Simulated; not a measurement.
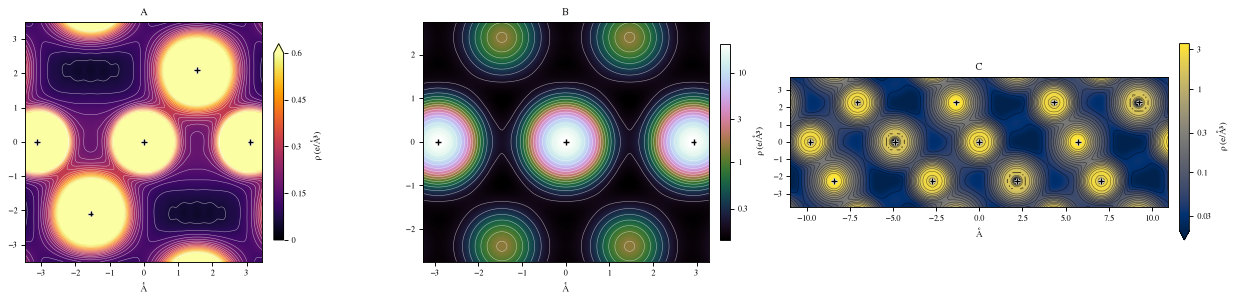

The valence charge density (pseudo) of 3 systems, each on a plane through atoms (crosses mark nuclei in the plane).

Method: DFT, PBEsol, PAW with the program's default frozen-core files, scalar-relativistic.

System 1: Ag, the (010) plane of the conventional cell. Space group P6₃/mmc; computed pressure about −6 GPa in this cell.

```
Ag
1.0
     2.93000    0.00000    0.00000
    -1.46500    2.53745    0.00000
     0.00000    0.00000    4.79000
Ag
2
Direct
  0.33333 0.66667 0.25000
  0.66667 0.33333 0.75000
```

System 2: TiSe, the (110) plane of the conventional cell. Space group P6₃/mmc; changed on purpose from its base cell (equal xx and yy strain of +2 %, PAW files); computed pressure about −5 GPa in this cell; computed without spin polarisation.

```
Ti Se
1.0
     3.63018    0.00000    0.00000
    -1.81509    3.14383    0.00000
     0.00000    0.00000    6.22000
Ti Se
2 2
Direct
  0.00000 0.00000 0.00000
  0.00000 0.00000 0.50000
  0.33333 0.66667 0.25000
  0.66667 0.33333 0.75000
```

System 3: Sr2NCl, the (110) plane of the conventional cell. Space group R-3m; computed pressure about −3 GPa in this cell.

```cif
data_structure
_symmetry_space_group_name_H-M 'P 1'
_symmetry_Int_Tables_number 1
_cell_length_a 3.9398
_cell_length_b 3.9398
_cell_length_c 21.1727
_cell_angle_alpha 90.000
_cell_angle_beta 90.000
_cell_angle_gamma 120.000
_cell_volume 284.61
loop_
_atom_site_label
_atom_site_type_symbol
_atom_site_fract_x
_atom_site_fract_y
_atom_site_fract_z
_atom_site_occupancy
Sr1 Sr 0.00000 0.00000 0.23080 1
Sr2 Sr 0.66667 0.33333 0.56413 1
Sr3 Sr 0.33333 0.66667 0.89747 1
Sr4 Sr 0.66667 0.33333 0.10253 1
Sr5 Sr 0.33333 0.66667 0.43587 1
Sr6 Sr 0.00000 0.00000 0.76920 1
N1 N 0.33333 0.66667 0.16667 1
N2 N 0.00000 0.00000 0.50000 1
N3 N 0.66667 0.33333 0.83333 1
Cl1 Cl 0.00000 0.00000 0.00000 1
Cl2 Cl 0.66667 0.33333 0.33333 1
Cl3 Cl 0.33333 0.66667 0.66667 1
```

Match each panel to its system.

Answer. Panel A is system 2, TiSe: the plane holds Ti and Se. Ti–Se (2.61 Å): ρ at the midpoint is about 0.34 e/Å³. Panel B is system 1, Ag: the plane holds Ag. Ag–Ag (2.93 Å): ρ at the midpoint is about 0.2 e/Å³. Panel C is system 3, Sr2NCl: the plane holds Sr, N and Cl. Sr–N (2.65 Å): the density is about 0.23 e/Å³ at the midpoint.

Timing: 3 timed runs behind this (inputs of 2 to 4 atoms) took 4.6 to 6.4 s of wall time each, on one thread of various AMD EPYC and Intel Xeon processors. Launch command of the longest: `dft run input.yaml --threads 1 --pin off --max-ram 4096MiB --backend cpu --events-out ev --progress --plain --runs-dir out`. The hosts were shared, so the times are rough. The program was a development build.
